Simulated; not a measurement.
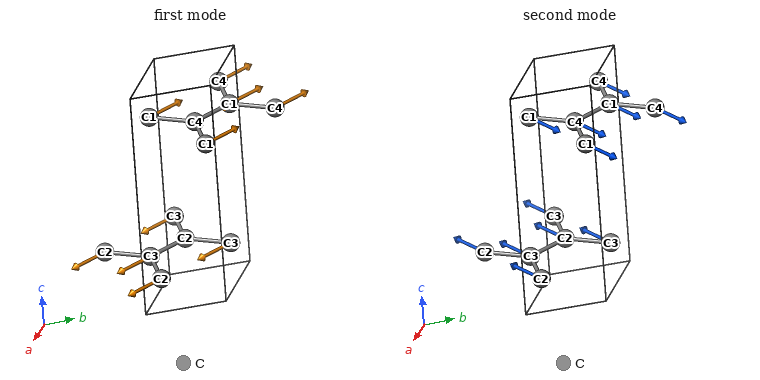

The system is C (Cmme, No. 67; 4 atoms in the cell); the picture shows the reference structure; its two panels give the patterns of the first and the second mode as arrows. The energy is mapped over two normal modes frozen in (zone-centre modes of the 4-atom cell of this scan). Coordinates scanned: (1) amplitude of mode 1 (19i cm⁻¹), largest displacement; (2) amplitude of mode 5 (31 cm⁻¹), largest displacement. Nothing is relaxed (the cell and all other modes fixed). The grid has 11 × 11 points; 36 points were computed and 85 follow by symmetry. Points are written as (first, second). Energies are in meV per cell, from the relaxed high-symmetry cell. These are results of DFT PBEsol, scalar-relativistic, plane waves, PAW, not measurements. Settings: cutoff 520 eV, k-mesh 18×18×6 in the order of the run's cell vectors, gaussian smearing 0.15 eV, no spin polarisation.

Its coordinates:

```yaml
crystal:
  lattice:
    - [1.22947, -2.12908, 0.00000]
    - [1.22947, 2.12908, 0.00000]
    - [0.00000, 0.00000, 7.37782]
  atoms:
    - { symbol: C, position: [0.08332, 0.91668, 0.74984] }
    - { symbol: C, position: [0.58332, 0.41668, 0.25016] }
    - { symbol: C, position: [0.91668, 0.08332, 0.25016] }
    - { symbol: C, position: [0.41668, 0.58332, 0.74984] }
```

The input of one point:

```yaml
crystal:
  lattice:
    - [1.2294745828, -2.1290849001, 0.0]
    - [1.2294745828, 2.1290849001, 0.0]
    - [0.0, 0.0, 7.3778161753]
  atoms:
    - { symbol: C, position: [0.1633560377, 0.8366439623, 0.7498448864] }
    - { symbol: C, position: [0.5032872683, 0.4967127317, 0.2501554438] }
    - { symbol: C, position: [0.8366439623, 0.1633560377, 0.2501551136] }
    - { symbol: C, position: [0.4967127317, 0.5032872683, 0.7498445562] }
basis:
  ecutwfc: 520.0
kpoints:
  mp_grid: { grid: [18, 18, 6] }
hamiltonian:
  xc: pbesol
  pseudopotentials: { kind: paw, paw: { folder: soft_1 } }
scf:
  occupations: { method: gaussian, width: 0.15 }
output:
  forces: true
  stress: true
  eigenvalues: true
```

Range: amplitude of mode 1 (19i cm⁻¹), largest displacement from −0.426 to 0.426 Å; amplitude of mode 5 (31 cm⁻¹), largest displacement from −0.426 to 0.426 Å.

Predict the map.

Answer. The lowest grid point is at (−0.341 Å, 0.000 Å), −1.7 meV from the relaxed high-symmetry cell; the map holds 2 wells of about this depth. It is the only kind of minimum in the scanned range. The highest grid point, (0.000 Å, −0.426 Å), lies 12.4 meV above the lowest. On the interpolated surface the easiest way out of the lowest well to a well of about the same depth near (0.341 Å, 0.000 Å) passes a barrier of about 1.7 meV.

```tsv
second ↓, first →	−0.426	−0.341	−0.256	−0.170	−0.085	0.000	0.085	0.170	0.256	0.341	0.426
0.426	1.7	3.9	6.3	8.5	10.1	10.7	10.1	8.5	6.3	3.9	1.7
0.341	0.9	2.4	4.3	6.1	7.4	7.9	7.4	6.1	4.3	2.4	0.9
0.256	0.1	0.9	2.1	3.5	4.5	4.8	4.5	3.5	2.1	0.9	0.1
0.170	−0.7	−0.5	0.3	1.2	2.0	2.3	2.0	1.2	0.3	−0.5	−0.7
0.085	−1.3	−1.4	−0.9	−0.2	0.4	0.6	0.4	−0.2	−0.9	−1.4	−1.3
0.000	−1.5	−1.7	−1.4	−0.8	−0.2	0.0	−0.2	−0.8	−1.4	−1.7	−1.5
−0.085	−1.3	−1.4	−0.9	−0.2	0.4	0.6	0.4	−0.2	−0.9	−1.4	−1.3
−0.170	−0.7	−0.5	0.3	1.2	2.0	2.3	2.0	1.2	0.3	−0.5	−0.7
−0.256	0.1	0.9	2.1	3.5	4.5	4.8	4.5	3.5	2.1	0.9	0.1
−0.341	0.9	2.4	4.3	6.1	7.4	7.9	7.4	6.1	4.3	2.4	0.9
−0.426	1.7	3.9	6.3	8.5	10.1	10.7	10.1	8.5	6.3	3.9	1.7
```

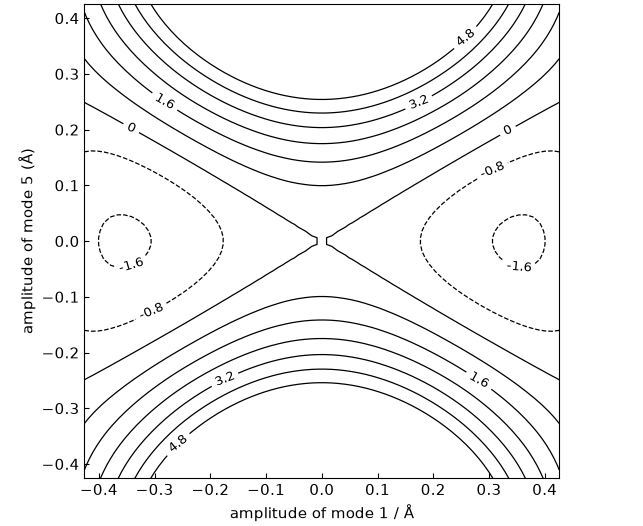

The picture shows contour lines labelled in meV (none above 4.8). Between grid points the surface is interpolated.

Time for the 36 points that were run: 3.8 min on 4 threads of AMD EPYC 7R43 64-Core Processor (Zen 3) (shared host).
